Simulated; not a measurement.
## TaN: geometry relaxation (part 3 of 3)

The same run, continued: TaN (slab, 20 atoms in the cell); DFT PBEsol, scalar-relativistic, plane waves, PAW, no spin polarisation; cutoff 420 eV, 12×6×1 k-mesh, Gaussian smearing of 0.1 eV. The structure derives from an entry of the Crystallography Open Database. It belongs to a series of runs on one base structure; here: (1 0 0) slab, atoms relaxed.

Geometry of the input (Å; fractional positions):
```
2.8895  0.0000  0.0000
0.0000  5.8608  0.0000
0.0000  0.0000  26.6776
N  0.0000  0.2500  0.2811
Ta 0.5000  0.0000  0.3124
Ta 0.5000  0.5000  0.3124
N  0.0000  0.7500  0.3437
N  0.5000  0.2500  0.3749
Ta 0.0000  0.0000  0.4062
Ta 0.0000  0.5000  0.4062
N  0.5000  0.7500  0.4375
N  0.0000  0.2500  0.4687
Ta 0.5000  0.0000  0.5000
Ta 0.5000  0.5000  0.5000
N  0.0000  0.7500  0.5313
N  0.5000  0.2500  0.5625
Ta 0.0000  0.0000  0.5938
Ta 0.0000  0.5000  0.5938
N  0.5000  0.7500  0.6251
N  0.0000  0.2500  0.6563
Ta 0.5000  0.0000  0.6876
Ta 0.5000  0.5000  0.6876
N  0.0000  0.7500  0.7189
```

**Output, continued**
```
  k-point 1: bands = ["-61.2451", "-61.2451", "-61.2001", "-61.2001", "-60.9414", "-60.9054", "-60.8827", "-60.8664", "-60.8471", "-60.8314", "-28.2791", "-28.2776", "-28.2508", "-28.1670", "-28.1181", "-28.0442", "-28.0323", "-27.9085", "-27.8417", "-27.8304", "-27.7378", "-27.5028", "-27.5018", "-27.4754", "-27.4743", "-27.4332", "-27.3884", "-27.3874", "-27.3470", "-27.3269", "-27.2442", "-27.2212", "-27.2003", "-27.1612", "-27.1503", "-27.1180", "-27.0947", "-27.0522", "-27.0457", "-26.9847", "-10.0407", "-9.6525", "-8.9774", "-8.7601", "-8.7134", "-8.2356", "-8.0593", "-7.8637", "-7.2552", "-7.1169", "-1.5187", "-1.2168", "-0.9315", "-0.4268", "-0.2268", "-0.0861", "0.0583", "1.2345", "1.5008", "1.6247", "1.7619", "1.9224", "2.0145", "2.1735", "2.2669", "2.3430", "2.3793", "2.5106", "2.5437", "2.6049", "2.7726", "2.8763", "3.0071", "3.2799", "3.6961", "4.1043", "4.1119", "4.2085", "4.3634", "4.3783", "4.3879", "4.6255", "4.7169", "4.7656", "4.9326", "5.5822", "6.1797", "6.6716", "6.7824", "7.0537", "7.5998", "7.7573", "7.8416", "8.1189", "8.3043", "8.4528", "8.4782", "8.8184", "8.8805", "9.2793", "9.2864", "9.5493", "9.6119", "9.7518", "10.1629", "10.1902", "10.5418", "10.8198", "10.8237", "10.8255"]
  k-point 2: bands = ["-61.2401", "-61.2400", "-61.2052", "-61.2052", "-60.9338", "-60.9130", "-60.8753", "-60.8596", "-60.8540", "-60.8387", "-28.2251", "-28.1771", "-28.1704", "-28.1527", "-28.1263", "-28.0673", "-27.8959", "-27.8197", "-27.7956", "-27.7496", "-27.7106", "-27.6164", "-27.6153", "-27.4887", "-27.4638", "-27.4630", "-27.4076", "-27.4001", "-27.3994", "-27.3878", "-27.3640", "-27.3374", "-27.2063", "-27.1654", "-27.1470", "-27.1088", "-27.1041", "-27.0661", "-27.0329", "-26.9977", "-9.6759", "-9.3641", "-8.7732", "-8.5916", "-8.5778", "-8.4653", "-8.4166", "-8.0361", "-7.5407", "-7.4717", "-0.8757", "-0.8233", "-0.5203", "-0.3676", "0.0968", "0.1727", "0.1801", "0.7311", "1.0564", "1.1923", "1.3058", "1.8037", "2.1929", "2.2747", "2.3478", "2.3692", "2.3896", "2.6036", "2.7136", "2.7182", "2.8681", "2.9284", "2.9874", "3.3413", "3.6387", "3.6475", "3.6585", "3.9063", "4.0793", "4.1680", "4.5438", "4.8387", "5.1335", "5.2740", "5.3018", "5.6202", "6.0110", "6.4828", "6.7699", "6.8455", "7.7791", "8.0492", "8.0552", "8.2617", "8.2975", "8.3027", "8.4079", "8.5735", "8.6781", "8.7864", "8.8918", "9.1303", "9.5476", "9.5657", "9.9297", "10.0028", "10.5299", "10.6597", "10.6685", "10.9139"]
  k-point 27: bands = ["-61.1873", "-61.1873", "-61.1593", "-61.1593", "-60.8603", "-60.8603", "-60.8217", "-60.8217", "-60.8171", "-60.8171", "-28.3283", "-28.3283", "-28.2585", "-28.2585", "-28.1585", "-28.1585", "-28.0917", "-28.0917", "-28.0154", "-28.0154", "-27.9322", "-27.9322", "-27.7378", "-27.7378", "-27.6523", "-27.6523", "-27.5644", "-27.5644", "-27.5056", "-27.5056", "-27.5051", "-27.5051", "-27.4498", "-27.4498", "-27.4173", "-27.4173", "-27.3686", "-27.3686", "-27.3109", "-27.3109", "-8.3415", "-8.3415", "-8.0309", "-8.0309", "-8.0061", "-8.0061", "-7.9490", "-7.9490", "-7.5067", "-7.5067", "-0.3664", "-0.3664", "-0.2249", "-0.2249", "0.0289", "0.0289", "0.1286", "0.1286", "0.7283", "0.7283", "1.0120", "1.0120", "1.0258", "1.0258", "1.3360", "1.3360", "1.4527", "1.4527", "2.0020", "2.0020", "2.4741", "2.4741", "2.5914", "2.5914", "2.7182", "2.7182", "2.7404", "2.7404", "3.8272", "3.8272", "5.2275", "5.2275", "5.2580", "5.2580", "5.7021", "5.7021", "5.9409", "5.9409", "7.5629", "7.5629", "8.2997", "8.2997", "8.7059", "8.7059", "9.3702", "9.3702", "9.4700", "9.4700", "10.8708", "10.8708", "10.9870", "10.9870", "11.5027", "11.5027", "11.7408", "11.7408", "11.8730", "11.8730", "11.8988", "11.8989"]
--- Relaxed structure (5 steps of the walk, 5 accepted, 0 SCFs on fresh bases) ---
  F+E_penalty+E_count = -101867.12814652 eV   max|allowed force component| = 1.606e-2 eV/Å
  atoms:
    - { symbol: N, position: [0.0, 0.24999999999999997, 0.28924523791272577] }
    - { symbol: Ta, position: [0.5, 0.012826688339691975, 0.3127181649954834] }
    - { symbol: Ta, position: [0.5, 0.4871733116603079, 0.3127181649954834] }
    - { symbol: N, position: [0.0, 0.7499999999999999, 0.34231523731147084] }
    - { symbol: N, position: [0.5, 0.24999999999999997, 0.37466801545575] }
    - { symbol: Ta, position: [0.0, -0.002417414698224517, 0.40529730374636874] }
    - { symbol: Ta, position: [0.0, 0.5024174146982245, 0.40529730374636874] }
    - { symbol: N, position: [0.5, 0.7499999999999999, 0.43792889746587416] }
    - { symbol: N, position: [0.0, 0.24999999999999997, 0.4682951081777019] }
    - { symbol: Ta, position: [0.5, -1.898905275251171e-10, 0.5000000030439572] }
    - { symbol: Ta, position: [0.5, 0.5000000001898904, 0.5000000030439572] }
    - { symbol: N, position: [0.0, 0.7499999999999999, 0.5317048987677863] }
    - { symbol: N, position: [0.5, 0.24999999999999997, 0.5620711054867829] }
    - { symbol: Ta, position: [0.0, 0.002417407992332784, 0.594702697246135] }
    - { symbol: Ta, position: [0.0, 0.49758259200766713, 0.594702697246135] }
    - { symbol: N, position: [0.5, 0.7499999999999999, 0.6253319791516206] }
    - { symbol: N, position: [0.0, 0.24999999999999997, 0.6576847622598513] }
    - { symbol: Ta, position: [0.5, -0.012826676207640593, 0.6872818329689888] }
    - { symbol: Ta, position: [0.5, 0.5128266762076406, 0.6872818329689888] }
    - { symbol: N, position: [0.0, 0.7499999999999999, 0.7107547540085688] }
```

**Trajectory as extended XYZ (Å, eV, eV/Å), 5 frames, from step=1 to step=5**
```
20
Lattice="2.8895 0.0000 0.0000 0.0000 5.8608 0.0000 0.0000 0.0000 26.6776" Properties=species:S:1:pos:R:3:forces:R:3 step=1 energy=-101866.12039
N     0.0000    1.4652    7.5000    0.0000   0.0000   2.5016
Ta    1.4447    0.0000    8.3341    0.0000   2.6883  -0.8626
Ta    1.4447    2.9304    8.3341    0.0000  -2.6883  -0.8626
N     0.0000    4.3956    9.1682    0.0000   0.0000   0.1144
N     1.4447    1.4652   10.0024    0.0000   0.0000  -0.4107
Ta    0.0000    0.0000   10.8365    0.0000  -0.2142  -0.5310
Ta    0.0000    2.9304   10.8365    0.0000   0.2142  -0.5310
N     1.4447    4.3956   11.6706    0.0000   0.0000   0.2887
N     0.0000    1.4652   12.5047    0.0000   0.0000   0.0270
Ta    1.4447    0.0000   13.3388    0.0000   0.0000   0.0000
Ta    1.4447    2.9304   13.3388    0.0000   0.0000   0.0000
N     0.0000    4.3956   14.1729    0.0000   0.0000  -0.0270
N     1.4447    1.4652   15.0071    0.0000   0.0000  -0.2887
Ta    0.0000    0.0000   15.8412    0.0000   0.2142   0.5310
Ta    0.0000    2.9304   15.8412    0.0000  -0.2142   0.5310
N     1.4447    4.3956   16.6753    0.0000   0.0000   0.4106
N     0.0000    1.4652   17.5094    0.0000   0.0000  -0.1144
Ta    1.4447    0.0000   18.3435    0.0000  -2.6883   0.8626
Ta    1.4447    2.9304   18.3435    0.0000   2.6883   0.8626
N     0.0000    4.3956   19.1776    0.0000   0.0000  -2.5017
20
Lattice="2.8895 0.0000 0.0000 0.0000 5.8608 0.0000 0.0000 0.0000 26.6776" Properties=species:S:1:pos:R:3:forces:R:3 step=2 energy=-101867.09247
N     0.0000    1.4652    7.6948    0.0000   0.0000   0.0677
Ta    1.4447    0.0898    8.3267    0.0000  -0.5385   0.0715
Ta    1.4447    2.8406    8.3267    0.0000   0.5385   0.0715
N     0.0000    4.3956    9.1070    0.0000   0.0000   0.0080
N     1.4447    1.4652   10.0024    0.0000   0.0000  -0.3633
Ta    0.0000   -0.0188   10.7921    0.0000   0.0638   0.2360
Ta    0.0000    2.9492   10.7921    0.0000  -0.0638   0.2360
N     1.4447    4.3956   11.6750    0.0000   0.0000   0.0232
N     0.0000    1.4652   12.4766    0.0000   0.0000   0.1590
Ta    1.4447    0.0000   13.3388    0.0000   0.0000   0.0000
Ta    1.4447    2.9304   13.3388    0.0000   0.0000   0.0000
N     0.0000    4.3956   14.2010    0.0000   0.0000  -0.1590
N     1.4447    1.4652   15.0026    0.0000   0.0000  -0.0232
Ta    0.0000    0.0188   15.8856    0.0000  -0.0638  -0.2360
Ta    0.0000    2.9116   15.8856    0.0000   0.0638  -0.2360
N     1.4447    4.3956   16.6752    0.0000   0.0000   0.3633
N     0.0000    1.4652   17.5706    0.0000   0.0000  -0.0080
Ta    1.4447   -0.0898   18.3509    0.0000   0.5385  -0.0715
Ta    1.4447    3.0202   18.3509    0.0000  -0.5385  -0.0715
N     0.0000    4.3956   18.9828    0.0000   0.0000  -0.0677
20
Lattice="2.8895 0.0000 0.0000 0.0000 5.8608 0.0000 0.0000 0.0000 26.6776" Properties=species:S:1:pos:R:3:forces:R:3 step=3 energy=-101867.11079
N     0.0000    1.4652    7.7547    0.0000   0.0000  -0.2922
Ta    1.4447    0.0665    8.3548    0.0000   0.2629   0.0453
Ta    1.4447    2.8639    8.3548    0.0000  -0.2629   0.0453
N     0.0000    4.3956    9.1489    0.0000   0.0000  -0.0300
N     1.4447    1.4652   10.0040    0.0000   0.0000   0.0953
Ta    0.0000   -0.0098   10.8231    0.0000  -0.1374  -0.0328
Ta    0.0000    2.9402   10.8231    0.0000   0.1374  -0.0328
N     1.4447    4.3956   11.6865    0.0000   0.0000  -0.0163
N     0.0000    1.4652   12.5044    0.0000   0.0000  -0.0923
Ta    1.4447    0.0000   13.3388    0.0000   0.0000   0.0000
Ta    1.4447    2.9304   13.3388    0.0000   0.0000   0.0000
N     0.0000    4.3956   14.1732    0.0000   0.0000   0.0923
N     1.4447    1.4652   14.9911    0.0000   0.0000   0.0163
Ta    0.0000    0.0098   15.8546    0.0000   0.1374   0.0328
Ta    0.0000    2.9205   15.8546    0.0000  -0.1374   0.0328
N     1.4447    4.3956   16.6736    0.0000   0.0000  -0.0953
N     0.0000    1.4652   17.5287    0.0000   0.0000   0.0300
Ta    1.4447   -0.0665   18.3228    0.0000  -0.2629  -0.0453
Ta    1.4447    2.9969   18.3228    0.0000   0.2629  -0.0453
N     0.0000    4.3956   18.9230    0.0000   0.0000   0.2922
20
Lattice="2.8895 0.0000 0.0000 0.0000 5.8608 0.0000 0.0000 0.0000 26.6776" Properties=species:S:1:pos:R:3:forces:R:3 step=4 energy=-101867.12788
N     0.0000    1.4652    7.7189    0.0000   0.0000  -0.0325
Ta    1.4447    0.0752    8.3424    0.0000  -0.0088   0.0266
Ta    1.4447    2.8552    8.3424    0.0000   0.0088   0.0266
N     0.0000    4.3956    9.1345    0.0000   0.0000  -0.0261
N     1.4447    1.4652    9.9959    0.0000   0.0000  -0.0120
Ta    0.0000   -0.0155   10.8125    0.0000   0.0356   0.0106
Ta    0.0000    2.9459   10.8125    0.0000  -0.0356   0.0106
N     1.4447    4.3956   11.6826    0.0000   0.0000  -0.0012
N     0.0000    1.4652   12.4946    0.0000   0.0000  -0.0139
Ta    1.4447    0.0000   13.3388    0.0000   0.0000   0.0000
Ta    1.4447    2.9304   13.3388    0.0000   0.0000   0.0000
N     0.0000    4.3956   14.1830    0.0000   0.0000   0.0139
N     1.4447    1.4652   14.9950    0.0000   0.0000   0.0012
Ta    0.0000    0.0155   15.8652    0.0000  -0.0356  -0.0106
Ta    0.0000    2.9149   15.8652    0.0000   0.0356  -0.0106
N     1.4447    4.3956   16.6818    0.0000   0.0000   0.0120
N     0.0000    1.4652   17.5431    0.0000   0.0000   0.0261
Ta    1.4447   -0.0752   18.3352    0.0000   0.0088  -0.0266
Ta    1.4447    3.0056   18.3352    0.0000  -0.0088  -0.0266
N     0.0000    4.3956   18.9588    0.0000   0.0000   0.0325
20
Lattice="2.8895 0.0000 0.0000 0.0000 5.8608 0.0000 0.0000 0.0000 26.6776" Properties=species:S:1:pos:R:3:forces:R:3 step=5 energy=-101867.12815
N     0.0000    1.4652    7.7164    0.0000   0.0000  -0.0046
Ta    1.4447    0.0752    8.3426    0.0000  -0.0026   0.0115
Ta    1.4447    2.8552    8.3426    0.0000   0.0026   0.0115
N     0.0000    4.3956    9.1322    0.0000   0.0000  -0.0091
N     1.4447    1.4652    9.9953    0.0000   0.0000  -0.0152
Ta    0.0000   -0.0142   10.8124    0.0000  -0.0161   0.0077
Ta    0.0000    2.9446   10.8124    0.0000   0.0161   0.0077
N     1.4447    4.3956   11.6829    0.0000   0.0000  -0.0093
N     0.0000    1.4652   12.4930    0.0000   0.0000   0.0041
Ta    1.4447    0.0000   13.3388    0.0000   0.0000   0.0000
Ta    1.4447    2.9304   13.3388    0.0000   0.0000   0.0000
N     0.0000    4.3956   14.1846    0.0000   0.0000  -0.0041
N     1.4447    1.4652   14.9947    0.0000   0.0000   0.0093
Ta    0.0000    0.0142   15.8653    0.0000   0.0161  -0.0077
Ta    0.0000    2.9162   15.8653    0.0000  -0.0161  -0.0077
N     1.4447    4.3956   16.6824    0.0000   0.0000   0.0152
N     0.0000    1.4652   17.5455    0.0000   0.0000   0.0091
Ta    1.4447   -0.0752   18.3351    0.0000   0.0026  -0.0115
Ta    1.4447    3.0056   18.3351    0.0000  -0.0026  -0.0115
N     0.0000    4.3956   18.9613    0.0000   0.0000   0.0046
```

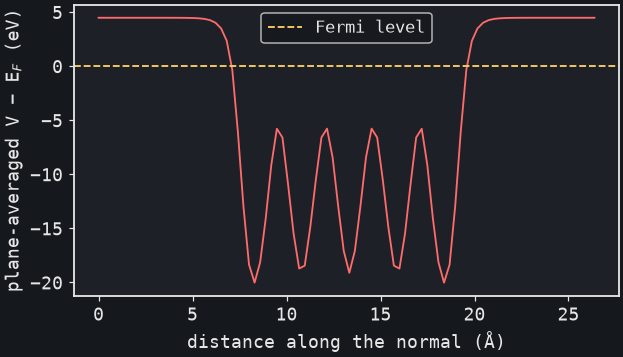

Fig. 1: Plane average of the electrostatic potential energy of an electron across the cell, from the Fermi level. The vacuum level lies 4.47 eV above the Fermi level.

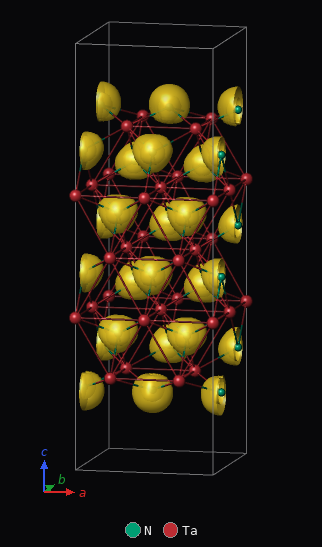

Fig. 2: Isosurface of the ELF at 0.75 (yellow), seen slightly off an axis. Only the valence region is drawn (cores and ρ < 0.01 e/Å³ removed). Sticks mark near contacts. Profiles from the grid: Ta–N (2.10 Å): the ELF is about 0.20 at the midpoint; no shared pair; the contact is polar. Ta–Ta (2.78 Å): the ELF is about 0.25 at the midpoint; no localised pair between them. The plotted fields are those of the smooth pseudo-waves, so they aren't physical inside the PAW spheres.

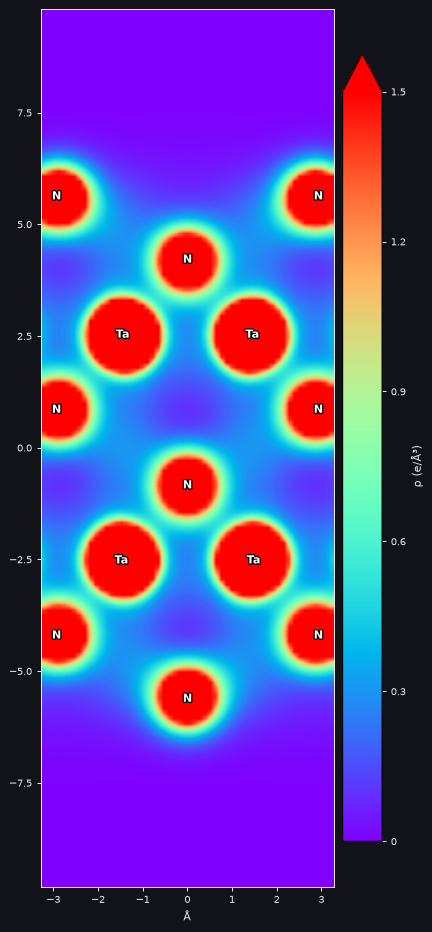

Fig. 3: Valence pseudo-density on the (100) plane of the calculation cell, a cut from vacuum to vacuum. The section cuts through N and Ta sites. Ta–N (2.22 Å): ρ at the midpoint is about 0.54 e/Å³. Ta–N (2.24 Å): the density is about 0.52 e/Å³ at the midpoint. Ta–Ta (2.90 Å): ρ is about 0.28 e/Å³ halfway. The density dies away to nearly zero in the vacuum.

**Results in brief**

```tsv
quantity	value
outcome	converged
electrons treated	180
free energy	−101867.1281 eV
work function, top face	4.47 eV
work function, bottom face	4.47 eV
Fermi energy	7.297 eV
gap on the k-point mesh	none (metallic)
final volume	451.77 Å³
work function (upper face)	4.47 eV
largest force (length of the vector) at the end	0.018 eV/Å
wall time	8.3 min (CPU time 16 min)
peak memory	1.5 GiB
```

**Notes**

The program warns: the exchange-correlation potential is rough where the density is thin. Spin–orbit coupling is left out, which matters for Ta.

Hardware used: 2 threads of Intel Xeon Platinum 8259CL (Skylake/Cascade Lake). The host was shared with other jobs. The program was a development build.
